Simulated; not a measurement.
**Run report: Ti$_{16}$SeO$_{31}$ (charge −1), single-point calculation (part 1 of 3)**

The run: single-point calculation of Ti$_{16}$SeO$_{31}$ (defect cell, 48 atoms in the cell, total charge −1). Method and program: DFT PBE, scalar-relativistic, plane waves, PAW, spin-polarised.

The structure derives from a Materials Project entry. Figures and captions count atoms from 1; the log counts them from 0 in places.

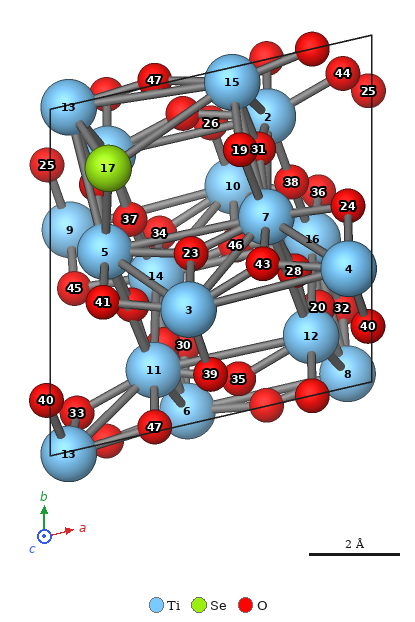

**Figure 1.** The structure as given in the input (ball-and-stick view of the cell of the calculation, along the c axis; atoms are numbered from 1 in the order of the input). An atom can appear more than once, as a periodic image.

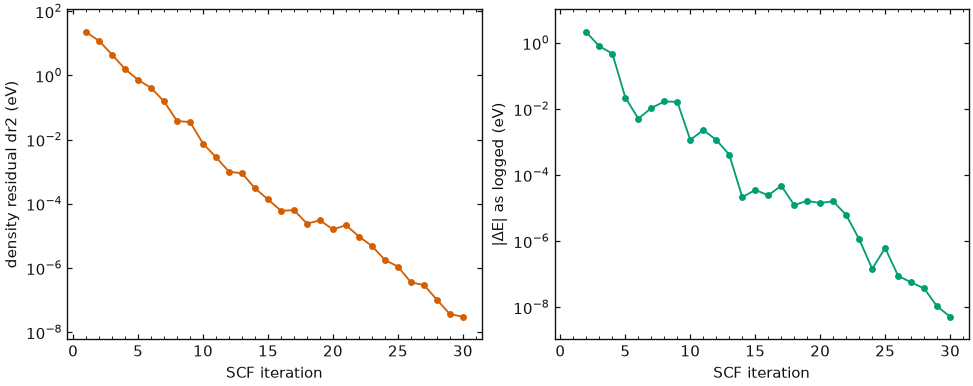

**Figure 2.** Convergence of the self-consistent field: density residual dr2 and size of the energy change against the SCF iteration. The residual falls almost steadily, with no more than small rises.

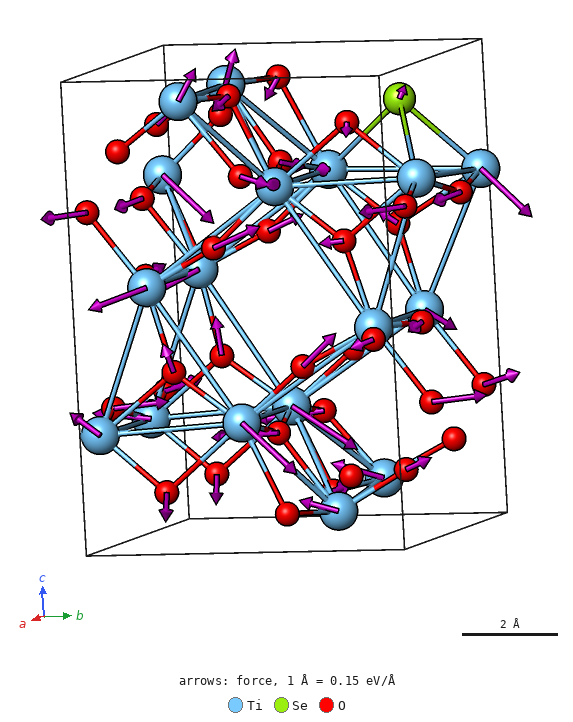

**Figure 3.** Forces on the atoms as pink arrows (ball-and-stick view of the cell of the calculation, seen slightly off an axis). The largest act on Ti14 (0.26 eV/Å); O46 (0.25 eV/Å); Ti16 (0.25 eV/Å); Ti11, Ti13 (0.23 eV/Å), among others. Atoms are counted from 1 in the order of the input and aren't labelled in the picture. 

The input that produced these results follows, with the program's output.

**Input**
```yaml
crystal:
  lattice:
    - [0.0, -7.533873, 0.0]
    - [-4.225251, -1.883468, -6.328967]
    - [8.081903, -1.883468, -6.328967]
  atoms:
    - { symbol: Ti, position: [0.1787042793, 0.8330824342, 0.4441670427] }
    - { symbol: Ti, position: [0.6766537452, 0.8342053118, 0.4458443736] }
    - { symbol: Ti, position: [0.430131471, 0.3303081401, 0.9462846625] }
    - { symbol: Ti, position: [0.9279980323, 0.3415356355, 0.9491883779] }
    - { symbol: Ti, position: [0.1702835678, 0.5528233252, 0.7437960834], spin: 0.2 }
    - { symbol: Ti, position: [0.4266412426, 0.0382990801, 0.2442088472] }
    - { symbol: Ti, position: [0.6720546978, 0.5459231195, 0.7465575457] }
    - { symbol: Ti, position: [0.9245194059, 0.0392952974, 0.2479753075] }
    - { symbol: Ti, position: [0.0611079047, 0.6392282308, 0.0824236494], spin: 0.2 }
    - { symbol: Ti, position: [0.5677509384, 0.657442544, 0.0518336538] }
    - { symbol: Ti, position: [0.3221734774, 0.1787789809, 0.5497215676] }
    - { symbol: Ti, position: [0.8111013889, 0.173041901, 0.5493078291] }
    - { symbol: Ti, position: [0.0572484192, 0.9935234739, 0.7306964934], spin: 0.2 }
    - { symbol: Ti, position: [0.3298945953, 0.4493564104, 0.2580525045] }
    - { symbol: Ti, position: [0.5657660773, 0.9569472959, 0.7506599122] }
    - { symbol: Ti, position: [0.8155502622, 0.4502540442, 0.260290006] }
    - { symbol: Se, position: [0.1802617251, 0.79095811, 0.8901758557], spin: 0.2 }
    - { symbol: O, position: [0.3523091685, 0.2461095978, 0.3684055217] }
    - { symbol: O, position: [0.5912559328, 0.7568644019, 0.8731517534] }
    - { symbol: O, position: [0.8338733866, 0.2510574684, 0.3710814983] }
    - { symbol: O, position: [0.1747984404, 0.0054747454, 0.2836102221] }
    - { symbol: O, position: [0.6729267194, 0.0023786092, 0.2857621321] }
    - { symbol: O, position: [0.4380089954, 0.4903860483, 0.7807425767] }
    - { symbol: O, position: [0.9259003071, 0.5233431449, 0.788359392] }
    - { symbol: O, position: [-0.0102549593, 0.8416676611, 0.1565526939] }
    - { symbol: O, position: [0.4994490608, 0.8538686768, 0.1317215053] }
    - { symbol: O, position: [0.2542073789, 0.3811977269, 0.6221464519] }
    - { symbol: O, position: [0.759394192, 0.3718312294, 0.6260167726] }
    - { symbol: O, position: [0.1433726859, 0.7524057177, 0.6248461792] }
    - { symbol: O, position: [0.4142656651, 0.2305834914, 0.12409061] }
    - { symbol: O, position: [0.6482404397, 0.7466107452, 0.627622477] }
    - { symbol: O, position: [0.9080423317, 0.2329179004, 0.1236031551] }
    - { symbol: O, position: [0.0833494678, 0.1059588524, 0.5521988853] }
    - { symbol: O, position: [0.3405715662, 0.5701526404, 0.0775951913] }
    - { symbol: O, position: [0.5859910317, 0.0972965159, 0.5568337275] }
    - { symbol: O, position: [0.8346266979, 0.5834443522, 0.0676261389] }
    - { symbol: O, position: [0.2479897291, 0.6292668961, 0.3702160083] }
    - { symbol: O, position: [0.7504564373, 0.6294869265, 0.3717553556] }
    - { symbol: O, position: [0.4985840128, 0.1287561456, 0.869864277] }
    - { symbol: O, position: [0.9880465103, 0.1626518019, 0.8502092324] }
    - { symbol: O, position: [0.1640340627, 0.4081483301, 0.9404636628] }
    - { symbol: O, position: [0.4126522619, 0.8998816843, 0.4357483854] }
    - { symbol: O, position: [0.6618294109, 0.4128981556, 0.9386264479] }
    - { symbol: O, position: [0.9101038201, 0.9086119647, 0.4379578311] }
    - { symbol: O, position: [0.0751905287, 0.4669064443, 0.2280960251] }
    - { symbol: O, position: [0.5761195867, 0.4849346037, 0.2201320609] }
    - { symbol: O, position: [0.3248735911, 1.0140962432, 0.7015313807] }
    - { symbol: O, position: [0.8148685608, 0.9993066746, 0.7102975484] }
magnetization:
  spin_polarized: true
total_charge: -1
basis:
  ecutwfc: 420
  fft_grid_basis: typed
kpoints:
  mp_grid: { grid: [2, 2, 1] }
hamiltonian:
  xc: pbe
  pseudopotentials: { kind: paw }
scf:
  occupations: { method: gaussian, width: 0.05 }
output:
  forces: true
  stress: false
  eigenvalues: true
  bader: true
  write_density: true
  volumetric_format: npy
  populations: true
```

Launched with:
```bash
dft run input.yaml --threads 4 --pin off --max-ram 10240MiB --backend cpu --events-out ev --progress --plain --runs-dir out
```

**Log**
```
Engine: dft, aarch64-unknown-linux-gnu
Pseudopotentials: kind: paw
Pseudopotential: Ti, paw, valence charge 12, recommended cutoff 420 eV (normal), Ti.paw
Pseudopotential: Se, paw, valence charge 16, recommended cutoff 420 eV (normal), Se.paw
Pseudopotential: O, paw, valence charge 6, recommended cutoff 420 eV (normal), O.paw
Functional definition: PBE
  parameter kappa = 0.804
  parameter beta = 0.06672455060314922
  exchange = pbe_x(kappa = kappa, mu = beta*pi^2/3)
  correlation = pbe_c(beta = beta)
Crystal: 48 atoms, lattice volume = 586.825 Å³
Basis set: ecut = 420 eV, 11453 PW (Γ), exchange–correlation on 108×108×144 points (8 copies of the dense FFT grid, shifted against one another)
Bands: 246, of which v1, the nominal top of the filled ones, is band 198 counted from 1 (197 counted from 0)
Symmetry: 1 space group operations
Space group: P1 (ITA 1), of the structure as read, at distance tolerance 8.4e-5 Å
Magnetic group: BNS 1.1 (UNI 1), of the structure as read, at distance tolerance 8.4e-5 Å
k-points: 4
Non-local potential: Ti, projectors of the file, l = 0: 3, l = 1: 2, l = 2: 3, l = 3: 1
Non-local potential: Se, projectors of the file, l = 0: 2, l = 1: 2, l = 2: 3, l = 3: 1
Non-local potential: O, projectors of the file, l = 0: 2, l = 1: 2, l = 2: 1
PAW form: soft (Blöchl's): semilocal exchange-correlation on the pseudo side does not see the compensation charge
PAW one-centre angular grid: Ti, 590 points (default); XC on 64 Gauss nodes
PAW one-centre angular grid: Se, 590 points (default); XC on 64 Gauss nodes
PAW one-centre angular grid: O, 110 points (default); XC on 64 Gauss nodes
Initial density: superposition of atomic densities (chi_scale 0.1, normalization cell, long waves kept (reshape's long-wave potential 0.20 eV rms))
Starting moments: Σ|m| = 0.8 μB on 4 of 48 sites
Initial wavefunctions: pseudopotential atomic-orbital guess
Functional: x = pbe(κ = 0.804, μ = 0.2195149727645171), c = pbe(β = 0.06672455060314922)
```

Run time: the run behind this (48 atoms in its input) took 6.3 min on 4 threads of Arm Neoverse N1, with a peak memory of 3.1 GiB. The host was shared, so the time is rough. The program was a development build.
